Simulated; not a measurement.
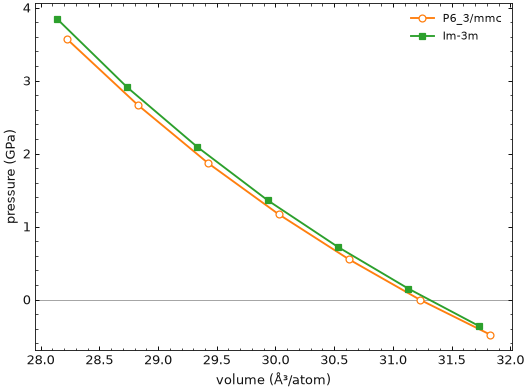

Pressure against volume, with one curve for each structure, for Tl.

Settings that differ: P6_3/mmc: k mesh 9×9×3; Im-3m: k mesh 10×10×10.

The fitted equilibrium volumes, smallest first, are P6_3/mmc 31.231, Im-3m 31.299 Å³/atom. The fitted bulk moduli, smallest first, are P6_3/mmc 26.7, Im-3m 27.1 GPa. For P6_3/mmc, the pressure falls from 3.57 GPa at volume 28.22 Å³/atom to −0.48 GPa at 31.83 Å³/atom, and changes sign near 31.23 Å³/atom. For Im-3m, the pressure falls from 3.85 GPa at volume 28.14 Å³/atom to −0.36 GPa at 31.73 Å³/atom, and changes sign near 31.31 Å³/atom.

Calculation: plane-wave DFT, no spin polarisation; energies at scaled volumes of the given cell, shape and fractions fixed, counted from the fit's minimum, third-order Birch-Murnaghan fit. Level: PBE.

```json
{"setting": "occupations", "value": "Fermi–Dirac"}
{"setting": "smearing width", "value": "0.05 eV"}
{"setting": "potentials", "value": "built-in PAW"}
{"setting": "wave cutoff", "value": "420 eV"}
{"setting": "density cutoff", "value": "1680 eV"}
```

Keep in mind: spin-orbit coupling left out, heavy elements; shape and atomic fractions are frozen while scaling, which makes layered, chain and framework solids too stiff.

Run times: of two timed runs behind this (PBE equation of state), the shorter took 12 s of wall time and the longer 15 s, on 1 to 2 threads of Arm Neoverse V1 or Intel Xeon at 2.3 GHz. The hosts were shared, so the times are rough. The program was a development build.
